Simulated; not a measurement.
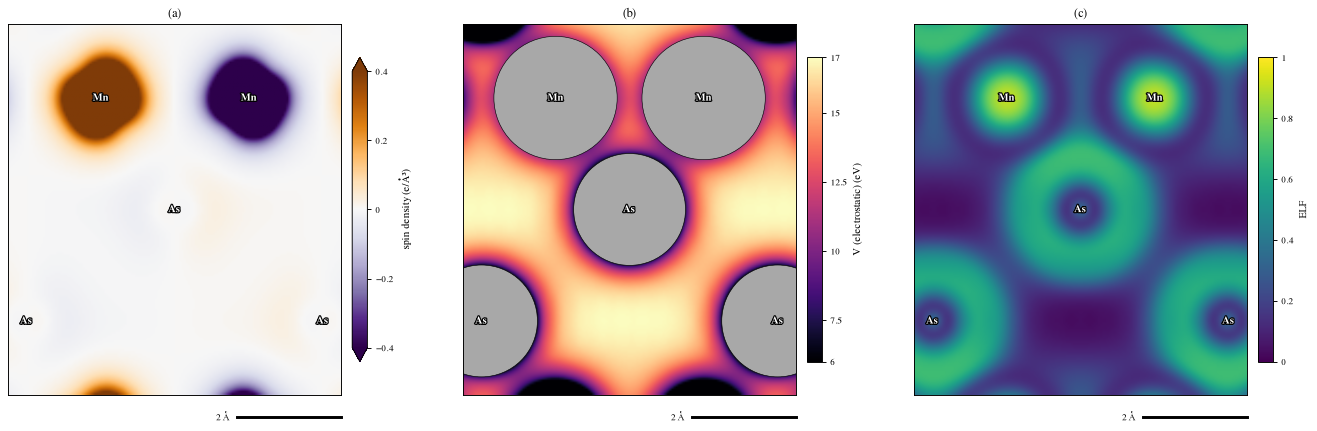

*MnAs. (a) spin density; (b) electrostatic potential (local pseudopotential plus Hartree) felt by an electron; (c) ELF on the (110) plane of the cell of the magnetic structure. Grey discs cover the atomic cores in the potential map.*

Space group P6₃/mmc (the run itself found P-3m1); computed pressure about −11 GPa in this cell; the SCF solution may not be the lowest one; the program warned that another magnetic order may lie lower; spin-polarised.

These are results of an electronic-structure code, Kohn-Sham DFT of a periodic cell, PBEsol, built-in PAW, not measurements.

The density is the valence pseudo-density of a PAW calculation; it isn't the true density close to the nuclei.

### What do the fields say about this system?

- Atoms in the plane: As and Mn.
- Mn–As (2.57 Å): the ELF is about 0.50 at the midpoint.
- The features right at Mn lie inside the PAW spheres, where the map follows smoothed inner orbitals and isn't to be read closely.
- The largest spin moments sit on Mn: +3.0 μB and −3.0 μB in one cell of 4 atoms: antiferromagnetic in this solution, which needn't be the ground state, with every nearest magnetic neighbour opposed. The cell of the calculation (4 atoms) carries 0.0 μB of net spin moment.
- Outside the cores the potential energy rises away from the atoms and is highest about 2.1 Å from the nearest atoms; its zero is arbitrary.

Timing: the PBEsol single point behind this (4 atoms in its input) took 9.3 s of wall time on 2 threads of Arm Neoverse V2, with a peak memory of 0.5 GiB. The command was `dft run input.yaml --threads 2 --pin off --max-ram 5632MiB --backend cpu --events-out ev --progress --plain --runs-dir out`. The host was shared, and the program was a development build.
